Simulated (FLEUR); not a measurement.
# Bi: 7 runs along one coordinate

System: Bi (2 atoms in the cell).
Method: Kohn-Sham DFT of a periodic cell, PBEsol, all-electron, no spin polarisation (FLEUR MaX-R8.1 (later development tree)).

The 7 runs differ only in the geometry, by an even scaling of the cell at fixed fractional positions. The structure derives from a Materials Project entry.

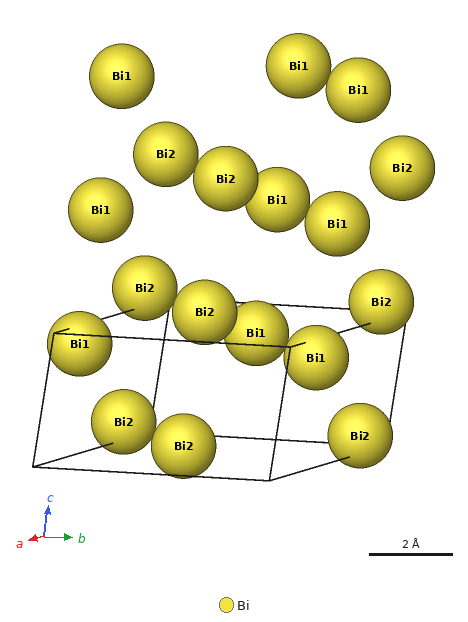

Figure 1. The structure of run 4 (spheres-only view of the cell 2 times as large as that of the calculation, set on its symmetry axes, repeated 1 × 1 × 3, seen slightly off an axis; atoms are numbered from 1 in the order of the input). An atom can appear more than once, as a periodic image.

**Input of run 4**
```
<?xml version="1.0" encoding="UTF-8" standalone="no"?>
<fleurInput fleurInputVersion="0.39">
   <comment>
      Bi                                                                                                  
   </comment>
   <calculationSetup>
      <cutoffs Kmax="4.1" Gmax="12.7" GmaxXC="12.7" numbands="0"/>
      <scfLoop itmax="60" minDistance="0.00001" maxIterBroyd="15" imix="Anderson" alpha="0.05" precondParam="0.0" spinf="2.0" sdNocoIR="T"/>
      <coreElectrons ctail="T" frcor="F" kcrel="0" coretail_lmax="0"/>
      <xcFunctional name="PBEs" relativisticCorrections="F"/>
      <magnetism jspins="1"/>
      <soc l_soc="F" theta="0.0" phi="0.0" spav="F"/>
      <expertModes spex="0" secvar="F"/>
      <geometryOptimization l_f="T" forcealpha="1.0" forcemix="BFGS" epsdisp="0.0005" epsforce="0.0002"/>
      <ldaU l_linMix="F" mixParam="0.05" spinf="1.0"/>
   </calculationSetup>
   <cell>
      <bzIntegration valenceElectrons="42.0" mode="hist" fermiSmearingEnergy="0.00183747">
         <kPointListSelection listName="default-1"/>
         <!-- k-points included here -->
         <xi:include xmlns:xi="http://www.w3.org/2001/XInclude" href="kpts.xml"> </xi:include>
      </bzIntegration>
      <!-- symmetry operations included here -->
      <xi:include xmlns:xi="http://www.w3.org/2001/XInclude" href="sym.xml"> </xi:include>
      <bulkLattice scale="1.0">
         <bravaisMatrix>
            <row-1>    6.5924947788273105    -5.9197144839472182     0.0000000000000000</row-1>
            <row-2>    6.5924947788273105     5.9197144839472182     0.0000000000000000</row-2>
            <row-3>   -2.3814990026352807     0.0000000000000000     5.8837567752483295</row-3>
         </bravaisMatrix>
      </bulkLattice>
   </cell>
   <atomSpecies>
      <species name="Bismuth (Bi)" element="Bi" atomicNumber="83">
         <mtSphere radius="2.66" gridPoints="879" logIncrement="0.015"/>
         <atomicCutoffs lmax="10" lnonsphr="10"/>
         <electronConfig flipSpins="F">
            <coreConfig>(1s1/2) (2s1/2) (2p1/2) (2p3/2) (3s1/2) (3p1/2) (3p3/2) (4s1/2) (3d3/2) (3d5/2) (4p1/2) (4p3/2) (5s1/2) (4d3/2) (4d5/2) (4f5/2) (4f7/2)</coreConfig>
            <valenceConfig>(5p1/2) (5p3/2) (6s1/2) (5d3/2) (5d5/2) (6p1/2) (6p3/2)</valenceConfig>
            <stateOccupation state="(6p1/2)" spinUp="0.500000" spinDown="0.500000"/>
            <stateOccupation state="(6p3/2)" spinUp="1.000000" spinDown="1.000000"/>
         </electronConfig>
         <energyParameters s="6" p="6" d="5" f="5"/>
         <lo type="SCLO" l="1" n="5" eDeriv="0"/>
         <lo type="SCLO" l="1" n="5" eDeriv="1"/>
         <lo type="SCLO" l="0" n="6" eDeriv="2"/>
         <lo type="SCLO" l="2" n="5" eDeriv="2"/>
         <lo type="SCLO" l="3" n="5" eDeriv="2"/>
      </species>
   </atomSpecies>
   <atomGroups>
      <atomGroup species="Bismuth (Bi)">
         <relPos label="                   1">-.2469390000 -.2469390000 -.1426180000</relPos>
         <relPos label="                   2">.2469390000 .2469390000 .1426180000</relPos>
         <force calculate="T" relaxXYZ="TTT"/>
      </atomGroup>
   </atomGroups>
   <output dos="F" band="F" slice="F">
      <checks vchk="F" cdinf="F"/>
      <bandDOS minEnergy="-.5*Htr" maxEnergy="0.5*Htr" sigma="0.015" storeEVData="T"/>
      <vacuumDOS vacdos="F" integ="F" star="F" nstars="0" locx1="0.0" locy1="0.0" locx2="0.0" locy2="0.0" nstm="0" tworkf="0.0"/>
      <unfoldingBand unfoldBand="F" supercellX="1" supercellY="1" supercellZ="1"/>
      <plotting iplot="0" polar="F">
         <plot TwoD="T" vec1="  1.0  0.0  0.0" vec2="  0.0  1.0  0.0" vec3="  0.0  0.0  1.0" zero="  0.0  0.0  0.0" file="plot"/>
      </plotting>
      <chargeDensitySlicing numkpt="0" minEigenval="0.0" maxEigenval="0.0" nnne="0" pallst="F"/>
      <specialOutput eonly="F"/>
      <moessbauerParams electricFieldGradient="T" isomerShift="T" coreHyperfine="T" valenceHyperfine="T"/>
      <magneticCircularDichroism mcd="F" energyLo="-10.0" energyUp="0.0"/>
   </output>
  <!-- We include the file relax.xml here to enable relaxations (see documentation) -->
  <xi:include xmlns:xi="http://www.w3.org/2001/XInclude" href="relax.xml"> <xi:fallback/> </xi:include>
</fleurInput>
```

Command:
```bash
inpgen -f crystal.txt -profile fastHighL; fleur_MPI
```

Run 5 has the same physical settings and fractional positions; its lattice vectors (Å) are:
```
   3.511702   -3.153324    0.000000
   3.511702    3.153324    0.000000
  -1.268581    0.000000    3.134170
```

**Results, with one run withheld**

| run | volume per atom (Å³) | free energy per atom, from the lowest run given (meV) |
| --- | --- | --- |
| 1 | 31.984 | 0.71 |
| 2 | 32.665 | 0.00 |
| 3 | 33.345 | 4.04 |
| 4 | 34.026 | 12.28 |
| 5 | 34.706 | ? |
| 6 | 35.387 | 39.57 |
| 7 | 36.067 | 57.81 |

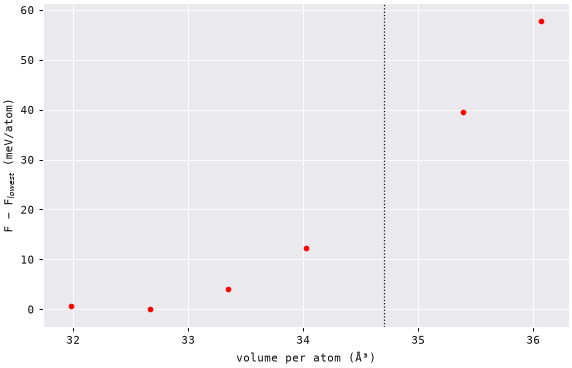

Figure 2. Free energy per atom of the runs given; the dotted line marks run 5.

Estimate the energy of run 5 from the others.

A cubic polynomial in V^(−2/3) (the Birch–Murnaghan form), fitted to the 6 runs given, misses them by at most 0.01 meV per atom. With x = V^(−2/3) − 0.09554 Å⁻², it reads F = 9.9472 − 7248.6 x + 1.2675e+06 x² + 4.2696e+06 x³ (meV per atom). At run 5 it gives 24.26 meV per atom, and the run itself gives 24.27. The fit has its minimum at 32.417 Å³ per atom, where V d²F/dV² gives 55.4 GPa. Cell shape and fractional positions are held, so this is the stiffness under even scaling; the relaxed bulk modulus wasn't computed.

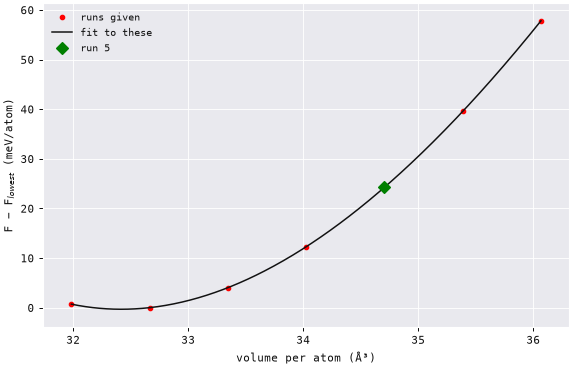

Figure 3. The fit and the withheld run.

**Output (run 5)**
```
Welcome to FLEUR        (www.flapw.de)
      MaX-Release 8.1          (www.max-centre.eu)

 ========== k-point set info ==========
 Selected k-point list: default-1
 k-point list type: mesh
 6 x 6 x 9
 Number of k points: 97

 ------------Calculation Setup---------------------------
 Number of MPI-tasks      :            1
 Number of PE/node        :            1
 Number of OMP-threads    :            1
 Most efficient MPI parallelization for:
           1          97
 Additional eigenvalue parallelization possible
 Number of basis functions:          625
 Approximate size of matrices (H+S) per k-point:         0.006 GB
 --------------------------------------------------------

 Iteration:     1   Distance:      11.49762815 me/bohr^3

 Iteration:     2   Distance:      10.82934846 me/bohr^3

 Iteration:     3   Distance:       3.20919261 me/bohr^3

 Iteration:     4   Distance:       0.23498378 me/bohr^3

 Iteration:     5   Distance:       0.21879868 me/bohr^3

 Iteration:     6   Distance:       0.05476784 me/bohr^3

 Iteration:     7   Distance:       0.02131487 me/bohr^3

 Iteration:     8   Distance:       0.01208163 me/bohr^3

 Iteration:     9   Distance:       0.00131475 me/bohr^3

 Iteration:    10   Distance:       0.00024152 me/bohr^3

 Iteration:    11   Distance:       0.00020749 me/bohr^3

 Iteration:    12   Distance:       0.00005995 me/bohr^3

 Iteration:    13   Distance:       0.00001009 me/bohr^3

 Iteration:    14   Distance:       0.00000150 me/bohr^3

 ********************************************************************
 Run finished successfully
 Stop message:
   all done
 ********************************************************************
```

Notes: Spin–orbit coupling is left out, which matters for Bi.

Wall time of the runs with 2 atoms in the input: PBEsol equation of state (6 runs), 2.4 to 3.1 min each; PBEsol single point, 4 min. They ran on one thread of Arm Neoverse V2. Each time covers all that its run computed. The hosts were shared with other jobs.
